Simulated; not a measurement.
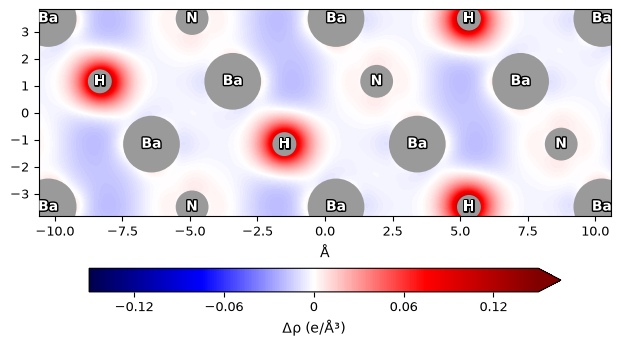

The picture shows: Ba$_{2}$HN. Density of the crystal less the densities of its H sublattice and of the rest (Ba and N), each computed alone with the atoms in place (the rest with spin, the H sublattice with): a map on the (110) plane of the conventional cell, with grey discs over the atomic cores. Cores are masked to 1.0 Å (Ba), 0.4 Å (H) and 0.6 Å (N).

Space group R-3m; not relaxed (largest force 0.3 eV/Å); the calculation finds a residual pressure of about −3 GPa at this fixed cell.

All numbers below come from DFT LDA, scalar-relativistic, plane waves, PAW.

Core electrons are frozen (PAW), so the fields are smoothed inside the atomic spheres.

```
CELL_PARAMETERS angstrom
4.02600 0.00000 0.00000
-2.01300 3.48662 0.00000
0.00000 0.00000 20.49300
ATOMIC_POSITIONS crystal
Ba 0.66667 0.33333 0.57337
Ba 0.33333 0.66667 0.90671
Ba 0.00000 0.00000 0.24004
Ba 0.00000 0.00000 0.75996
Ba 0.66667 0.33333 0.09329
Ba 0.33333 0.66667 0.42663
H 0.66667 0.33333 0.33333
H 0.33333 0.66667 0.66667
H 0.00000 0.00000 0.00000
N 0.66667 0.33333 0.83333
N 0.00000 0.00000 0.50000
N 0.33333 0.66667 0.16667
```

Which way does charge flow, and where does it go?

Over the whole cell, outside the masked cores, the largest gain lies at the edge of the masked core of H, and the largest loss, 0.02 e/Å³, lies 2.3 Å from a barium nucleus and 2.3 Å from a hydrogen one. About 0.3 e is rearranged for each H atom. By Bader's partition H carries −0.72 e, so it takes electrons from the rest.

What is E(crystal) − E(H sublattice) − E(rest) for each H atom?

E(crystal) − E(H sublattice) − E(rest) is −3.5 eV for each H atom (negative: bound). The references are the frozen sublattices, not the elements, so this isn't a formation energy.

Run times: 65 s (whole crystal), 2.4 min (the rest) and 35 s (sublattice H), on 1 thread of Arm Neoverse N1 (shared host).
